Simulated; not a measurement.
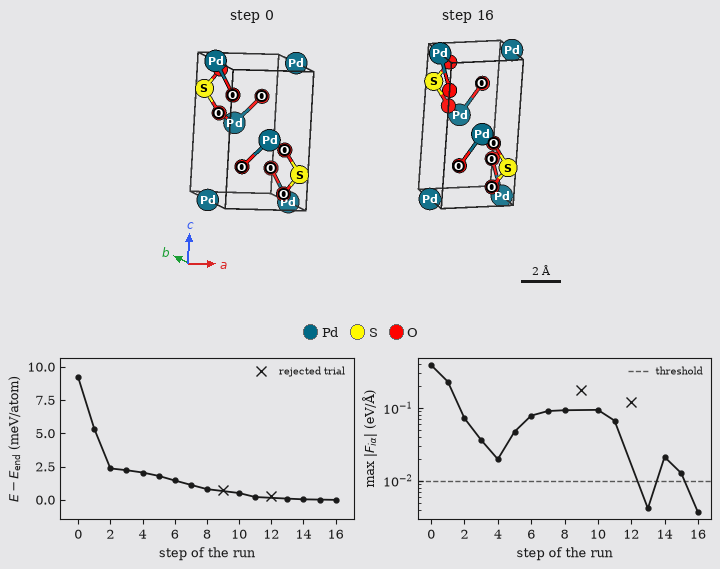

First and last geometry of a relaxation of solid PdSO₄ (built on the database structure type), with the history of the run. The picture is a ball-and-stick view of the cell of the calculation, seen slightly off an axis.

Computed with an electronic-structure code, DFT, r2SCAN+rVV10, plane waves, PAW.

Input file:
```yaml
crystal:
  lattice:
    - [3.6599494363, -3.176341707, -0.0089230181]
    - [3.6599494363, 3.176341707, -0.0089230181]
    - [-1.4292124489, 0.0, 7.4714270729]
  atoms:
    - { symbol: Pd, position: [0.5, 0.0, 0.5] }
    - { symbol: Pd, position: [0.0, 0.5, 0.0] }
    - { symbol: S, position: [0.9280962677, 0.0719037323, 0.25] }
    - { symbol: S, position: [0.0719037323, 0.9280962677, 0.75] }
    - { symbol: O, position: [0.8818536092, 0.7696183666, 0.2097078784] }
    - { symbol: O, position: [0.2303816334, 0.1181463908, 0.2902921216] }
    - { symbol: O, position: [0.1181463908, 0.2303816334, 0.7902921216] }
    - { symbol: O, position: [0.7696183666, 0.8818536092, 0.7097078784] }
    - { symbol: O, position: [0.2183936422, 0.8083508581, 0.5909319116] }
    - { symbol: O, position: [0.1916491419, 0.7816063578, 0.9090680884] }
    - { symbol: O, position: [0.7816063578, 0.1916491419, 0.4090680884] }
    - { symbol: O, position: [0.8083508581, 0.2183936422, 0.0909319116] }
kpoints:
  mp_grid: { grid: [6, 6, 4] }
hamiltonian:
  xc: r2scan
  dispersion: rvv10
scf:
  occupations: { method: fermi_dirac, width: 0.03 }
relax:
  f_tol: 0.01
  cell: {}
  max_steps: 120
```

Launched with:
```bash
dft run input.yaml --threads 4 --pin off --max-ram 4608MiB --backend cpu --events-out ev --progress --plain --runs-dir out
```

### What do the curves and the structures tell?

The run was cut off at its time limit before the relaxation converged, so the last structure is only a point on the way. The largest moves relative to the cell, 0.20 Å, are those of O9, O10, O11 and O12. O11 goes roughly along [−1 1 0]. Largest moves by element: O 0.20 Å, S 0.04 Å. Pd stays in place. The drawn cell changes as follows: a = b 4.846 → 4.671 Å (−3.6 %), c 7.607 → 7.874 Å (+3.5 %), α 98.3° → 95.0°, β 98.3° → 95.0°, γ 81.9° → 67.6°; the volume changes by −9.0 %. Among the contacts that change: Pd1–O11 2.004 → 2.031 Å, S3–O5 1.495 → 1.484 Å, Pd1–O6 2.008 → 2.017 Å, S3–O11 1.495 → 1.488 Å. Bond angles that change, for instance: Pd1–O9–S4 123.7° → 118.6°. The space group stays C2/c (No. 15). The energy falls by 9.2 meV per atom in 14 accepted moves (16 points after the start). Largest force component: 0.39 eV/Å at the start, 0.0037 eV/Å at the end. Pressure: −1.61 GPa at the start and −0.01 GPa at the end. The line search rejected the trial steps at points 9, 12 of the run, counted from 0. Cost: 7.6 min on 4 threads of Intel(R) Xeon(R) Platinum 8259CL CPU @ 2.50GHz (Skylake/Cascade Lake), with other jobs on the host, peak memory 1.4 GiB.

| step | E − E(0), meV/atom | largest force component, eV/Å | pressure, GPa | volume, Å³/atom | note |
| --- | --- | --- | --- | --- | --- |
| 0 | 0.00 | 0.3914 | -1.61 | 14.469 |  |
| 1 | -3.87 | 0.2319 | -0.94 | 14.201 |  |
| 2 | -6.85 | 0.0725 | 0.29 | 13.671 |  |
| 3 | -6.98 | 0.0364 | -0.07 | 13.669 |  |
| 4 | -7.15 | 0.0198 | -0.08 | 13.616 |  |
| 5 | -7.41 | 0.0474 | -0.08 | 13.559 |  |
| 6 | -7.75 | 0.0789 | 0.06 | 13.468 |  |
| 7 | -8.08 | 0.0912 | 0.11 | 13.433 |  |
| 8 | -8.40 | 0.0936 | -0.12 | 13.463 |  |
| 9 | -8.45 | 0.1754 | 0.23 | 13.347 | rejected |
| 10 | -8.70 | 0.0947 | 0.28 | 13.328 |  |
| 11 | -9.00 | 0.0673 | -0.04 | 13.266 |  |
| 12 | -8.93 | 0.1199 | 0.26 | 13.140 | rejected |
| 13 | -9.12 | 0.0042 | -0.01 | 13.239 |  |
| 14 | -9.17 | 0.0213 | -0.01 | 13.198 |  |
| 15 | -9.19 | 0.0127 | 0.00 | 13.183 |  |
| 16 | -9.21 | 0.0037 | -0.01 | 13.165 |  |
